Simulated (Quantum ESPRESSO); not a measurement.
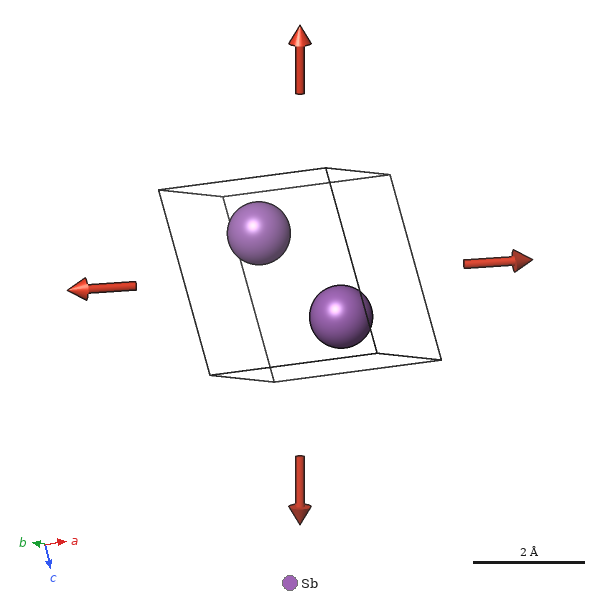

Sb, α-arsenic (A7) type, space group R-3m (No. 166). The run's cell of 2 atoms is drawn unstrained, with atoms on its boundary repeated; the arrows mark the Cartesian directions x and y, along which it is stretched or compressed while the other dimension is held. The atoms were relaxed at each strain. The cell is a structure as deposited in the Crystallography Open Database.

Alike in all runs: Quantum ESPRESSO 7.5; functional PBEsol; potentials GBRV 1.5 PBEsol; cutoff 612 eV; k mesh 6 × 6 × 6 on the run's cell of 2 atoms; occupations fermi-dirac, width 0.05 eV; no spin polarisation; no spin-orbit coupling. Stress is positive in compression, averaged over the directions named.

| strain (%) | ΔE (meV/atom) | stress along x/y (GPa) | stress across, z (GPa) |
| --- | --- | --- | --- |
| −4 | 39.7 | 5.24 | 2.78 |
| −2 | 9.5 | 2.33 | 1.01 |
| −1 | 2.7 | 1.02 | 0.28 |
| 0 | 0.0 | -0.05 | -0.33 |
| +1 | 1.4 | -1.23 | -0.83 |
| +2 | ? | ? | ? |
| +4 | 32.2 | -4.36 | -2.01 |

**Fit the stress along the strain with a parabola, read off its slope at zero strain, and fill in the missing row.**

The slope at zero strain is -119 GPa per unit strain, so the relaxed-ion biaxial stiffness at fixed height (C11 + C12 in these axes where the plane is isotropic) is about 120 GPa. The fit puts the stress at +2 % at -2.37 GPa. The run gave -2.36 GPa along, -1.27 GPa across and ΔE = 7.5 meV/atom.

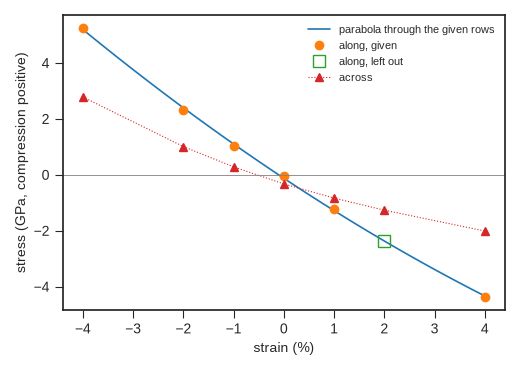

Stress against strain.

Caveat: the k mesh is coarse.

Timing: 7 timed runs behind this (PBEsol relaxation; inputs of 2 atoms) took 1.8 to 3.3 min of wall time each (median 2.4 min), on 2 MPI ranks of AMD EPYC 7571. Launch command: `OMP_NUM_THREADS=1 mpirun -n 2 pw.x -nk 2 -in pw.in > pw.out`. The hosts were shared, so the times are rough.
